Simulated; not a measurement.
**A Fermi-surface study of CaGaSi (P-6m2)**

```cif
data_structure
_symmetry_space_group_name_H-M 'P 1'
_symmetry_Int_Tables_number 1
_cell_length_a 4.1079
_cell_length_b 4.1079
_cell_length_c 4.4085
_cell_angle_alpha 90.000
_cell_angle_beta 90.000
_cell_angle_gamma 120.000
_cell_volume 64.43
loop_
_atom_site_label
_atom_site_type_symbol
_atom_site_fract_x
_atom_site_fract_y
_atom_site_fract_z
_atom_site_occupancy
Ca1 Ca 0.66667 0.33333 0.00000 1
Ga1 Ga 0.00000 0.00000 0.50000 1
Si1 Si 0.33333 0.66667 0.50000 1
```

Method: DFT LDA, scalar-relativistic, plane waves, PAW; levels and slopes on a dense k mesh at the converged density. No spin polarisation. Mesh 30×30×24, interpolated with the band slopes. Unrelaxed database geometry (residual pressure −4 GPa). The cell comes from a database of computed structures, not from a measurement.

### 1. The sheets

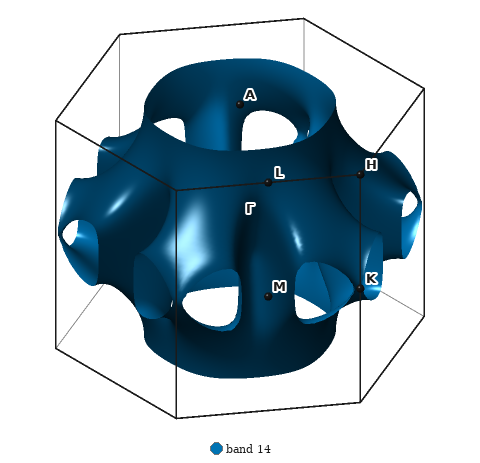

The figure shows the computed Fermi surface of this crystal. One band crosses. The brighter face of a sheet looks towards empty states.

Describe the Fermi surface sheet by sheet.

Answer. One band crosses the Fermi level; this is a three-dimensional metal.

Band 14: one electron pocket centred at Γ (0.09 % of the zone), only 50 meV deep and a multiply connected open sheet, with filled and empty regions both running through the repeated zones in all directions (the band is filled at Γ, K, H, M and L and empty at A). The shape of the surface of band 14 changes its kind within 0.05 eV of this level, so small parts may appear, vanish, join or separate.

What does the calculation give for N(E_F) and the Drude plasma frequency?

Answer. The density of states at the Fermi level is 1.0 states/eV per primitive cell. The intraband plasma frequencies along the cartesian axes x, y and z of the cell as given are 4.8, 4.8 and 3.4 eV.

### 2. Weight on the atoms

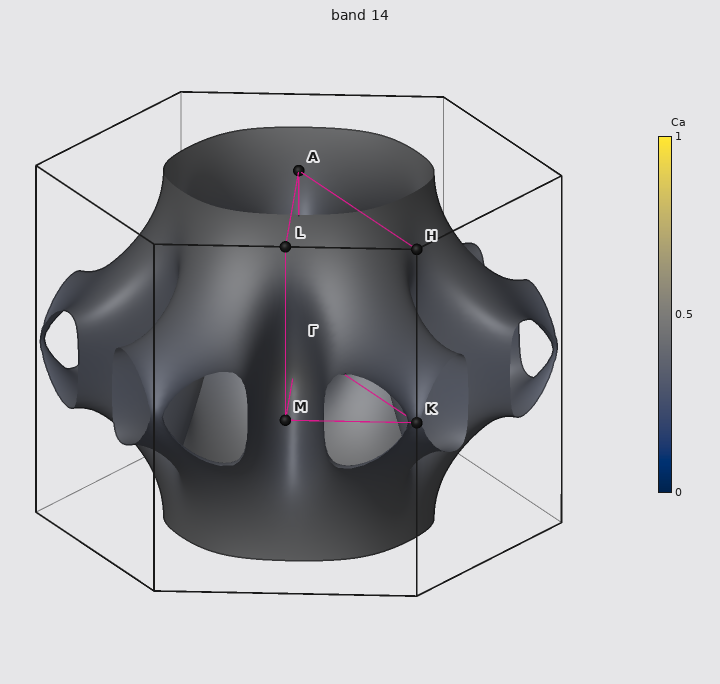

Fermi surface of this crystal, coloured by the weight of the states on Ca (Voronoi cells).

How much Ca character do the sheets have, and what else?

Answer. Band 14: Ca (42 %), Ga (30 %) and Si (28 %).

### 3. Nesting

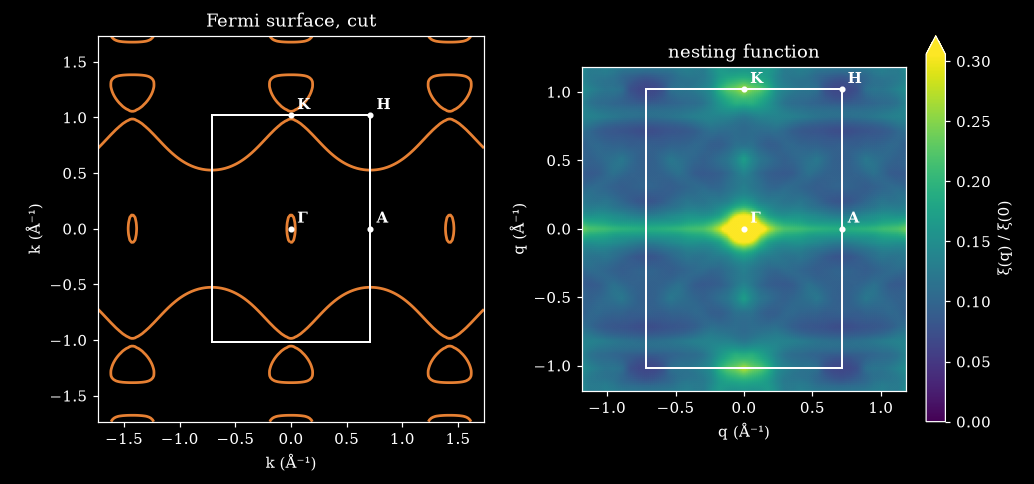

This crystal: a cut of the Fermi surface and the nesting function ξ(q) = Σ δ(ε_k) δ(ε_k+q) over all sheets (each δ a Gaussian as wide as the level changes between mesh points, at least 0.03 eV; heights depend on it), both in the plane through Γ, A and K.

Where does the nesting function have its highest maximum apart from q = 0?

Answer. The highest maximum lies at K, at q = (0.33, 0.33, 0.00) in units of the primitive reciprocal vectors. It reaches 0.28 of the value at q = 0, against a mean of 0.12. A peak of ξ alone doesn't prove an instability there.

### 4. Speeds

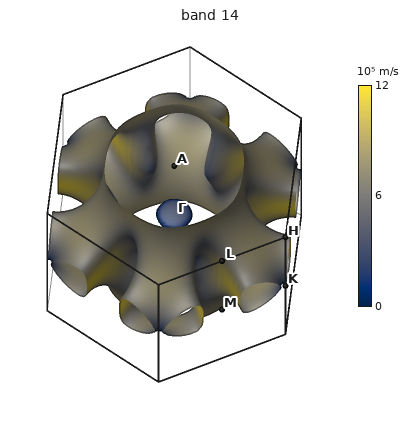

Fermi surface of this crystal, coloured by the Fermi speed.

Give the range and mean of the Fermi speed for each band.

Answer. Band 14: 3.6 to 11 × 10⁵ m/s over most of the sheet, 6.7 × 10⁵ m/s on average over states.

### 5. Cuts and bands

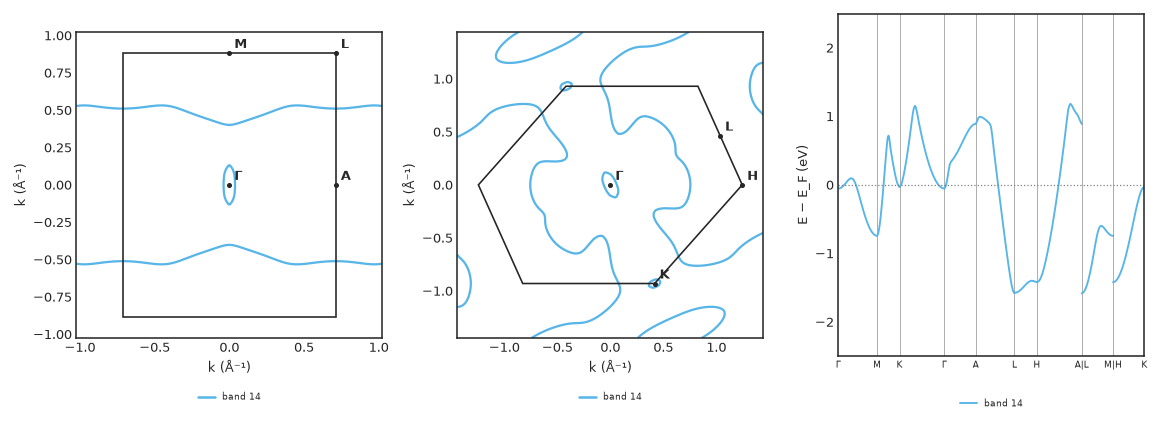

This crystal: cuts through the Fermi surface in the plane through Γ, A and M and the plane through Γ, H and L, and the bands that cross the Fermi level.

Give each band's level at the labelled points, in eV from the Fermi level.

Answer.
| band | Γ | A | K | H | M | L |
| --- | --- | --- | --- | --- | --- | --- |
| band 14 | −0.05 | +0.89 | −0.03 | −1.42 | −0.74 | −1.58 |

Negative values are filled states.

Necks and pockets thinner than about two mesh steps aren't resolved, so separate pockets may in truth be joined.

Time for the whole run: 2.1 min on 1 thread of Arm Neoverse V1 (shared host), peak memory 0.92 GiB.
